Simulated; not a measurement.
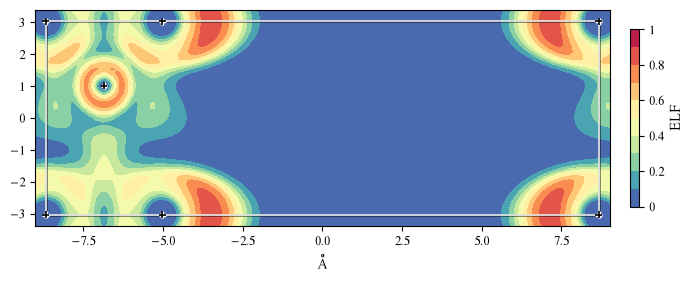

The ELF on a plane through atoms (crosses mark nuclei in the plane).

These are results of an electronic-structure code, DFT PBE+D3(BJ), scalar-relativistic, plane waves, PAW, not measurements.

Candidates:
A. SiC, a = 4.35 Å, b = 4.35 Å, c = 4.35 Å, α = 90.00°, β = 90.00°, γ = 90.00°. Space group F-43m.
B. Te2W, a = 3.51 Å, b = 3.51 Å, c = 17.35 Å, α = 90.00°, β = 90.00°, γ = 120.00°. Space group P-6m2; a cell that goes back to a database of computed crystals (as listed there, or changed since), not necessarily the ambient phase.

Which system is this?

Answer. Candidate B: Te2W on the (110) plane of the conventional cell, which holds Te and W. Te–W (2.73 Å): the ELF peaks at about 0.65 between the atoms.

Timing: of two timed runs behind this (PBE+D3(BJ) cell relaxation), the shorter took 2.2 s of wall time and the longer 69 s, on 1 to 2 threads of Intel Xeon 6975P-C (Granite Rapids) or Intel Xeon Platinum 8375C (Ice Lake). Shared hosts; development build.
